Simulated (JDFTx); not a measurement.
**Energy of ZrS2 along an even scaling of the cell**

System: ZrS2 (3 atoms in the cell).
Method: Kohn-Sham DFT of a periodic cell, PBEsol, PseudoDojo-SR-PBEsol-0.4.1-standard, no spin polarisation (JDFTx 1.7.0 (patched build)).

The 7 runs differ only in the geometry, by an even scaling of the cell at fixed fractional positions. The structure derives from a Materials Project entry.

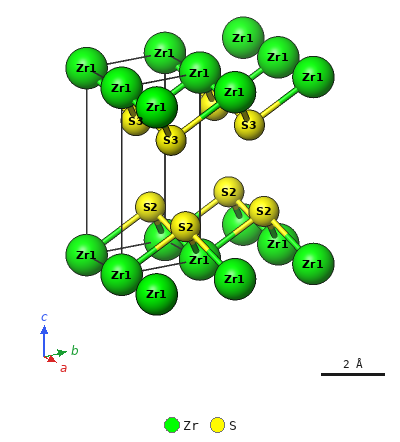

Figure 1. The structure of run 4 (ball-and-stick view of the cell of the calculation, repeated 2 × 2 × 1, seen slightly off an axis; atoms are numbered from 1 in the order of the input). An atom can appear more than once, as a periodic image.

## Input of run 4
```
lattice \
    6.9757020403    -3.4878510202     0.0000000000 \
    0.0000000000     6.0411351761     0.0000000000 \
    0.0000000000     0.0000000000    11.4159810467
coords-type Lattice
ion Zr     0.0000000000     0.0000000000     0.0000000000 1
ion S      0.3333333333     0.6666666667     0.2379099700 1
ion S      0.6666666667     0.3333333333     0.7620900300 1

ion-species pseudo/Zr.upf
ion-species pseudo/S.upf
elec-cutoff 33 264
elec-ex-corr gga-PBEsol
kpoint-folding 8 8 5
elec-smearing Fermi 0.0018374661
elec-n-bands 18
electronic-SCF nIterations 100 energyDiffThreshold 1e-09
electronic-minimize nIterations 30 energyDiffThreshold 1e-7
forces-output-coords Cartesian

dump-name run.$VAR
dump End Ecomponents EigStats BandEigs Kpoints Forces Stress
```

Command:
```bash
jdftx -c 1 -i ZrS2.in -o ZrS2.out
```

Run 5 differs from it as follows:
```diff
-    6.9757020403    -3.4878510202     0.0000000000 \
-    0.0000000000     6.0411351761     0.0000000000 \
-    0.0000000000     0.0000000000    11.4159810467
+    7.0219000889    -3.5109500446     0.0000000000 \
+    0.0000000000     6.0811438597     0.0000000000 \
+    0.0000000000     0.0000000000    11.4915857736
```

## Results, with one run withheld

| run | volume per atom (Å³) | free energy per atom, from the lowest run given (meV) | pressure (GPa) | gap on the mesh (eV) |
| --- | --- | --- | --- | --- |
| 1 | 22.337 | 7.63 | 3.42 | 0.94 |
| 2 | 22.813 | 0.76 | 1.24 | 0.95 |
| 3 | 23.288 | 0.00 | −0.72 | 0.97 |
| 4 | 23.763 | 4.76 | −2.48 | 0.98 |
| 5 | 24.238 | ? | ? | ? |
| 6 | 24.714 | 28.71 | −5.50 | 1.00 |
| 7 | 25.189 | 46.96 | −6.79 | 1.01 |

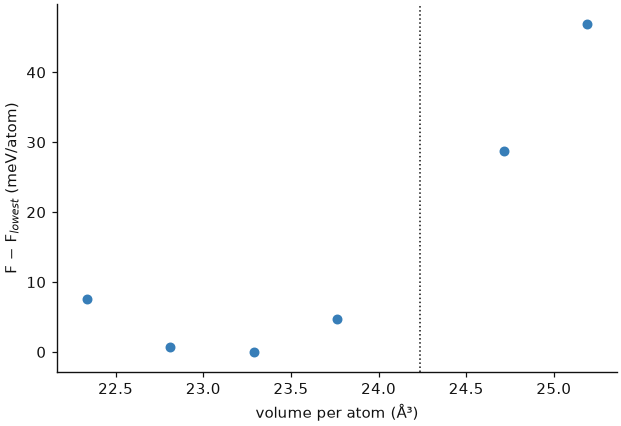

Figure 2. Free energy per atom of the runs given; the dotted line marks run 5.

What should run 5 give?

A cubic polynomial in V^(−2/3) (the Birch–Murnaghan form), fitted to the 6 runs given, misses them by under 0.01 meV per atom. With x = V^(−2/3) − 0.12137 Å⁻², it reads F = 3.1594 − 3770.3 x + 1.0012e+06 x² + 1.117e+05 x³ (meV per atom). At run 5 it gives 14.48 meV per atom, and the run itself gives 14.50. The slope of the fit gives a pressure −dF/dV of −4.06 GPa there, and the run prints −4.07 GPa. The fit has its minimum at 23.110 Å³ per atom, where V d²F/dV² gives 93.8 GPa. Cell shape and fractional positions are held, so this is the stiffness under even scaling; the relaxed bulk modulus wasn't computed and can be far lower in a crystal of layers, chains or molecules like this one. The gap on the mesh goes, without turning, from 0.94 eV in run 1 to 1.01 eV in run 7; run 5 has 0.99 eV. These are gaps of this functional on this mesh, which can miss the band edges; they aren't the measured gap.

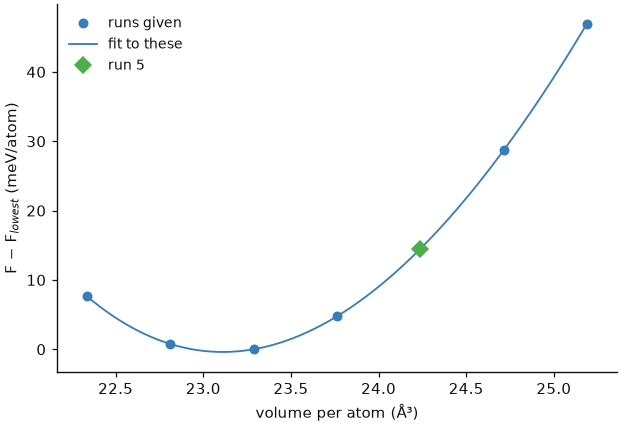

Figure 3. The fit and the withheld run.

## Some lines of the output (run 5)
```
[...]
unit cell volume = 490.704
     Etot =      -68.0776137440344371
        F =      -68.0776138519888292
	HOMO-LUMO gap: +0.036457
	Optical gap  : +0.057624 at state 0 ( [ +0.000000 +0.000000 +0.000000 ] spin 0 )
```

Run times: 7 timed runs behind this (PBEsol equation of state; inputs of 3 atoms) needed 2.1 to 2.6 min of wall time each (median 2.4 min), on one thread of Intel Xeon Platinum 8488C (Sapphire Rapids). The hosts were shared with other jobs, which can slow a run.
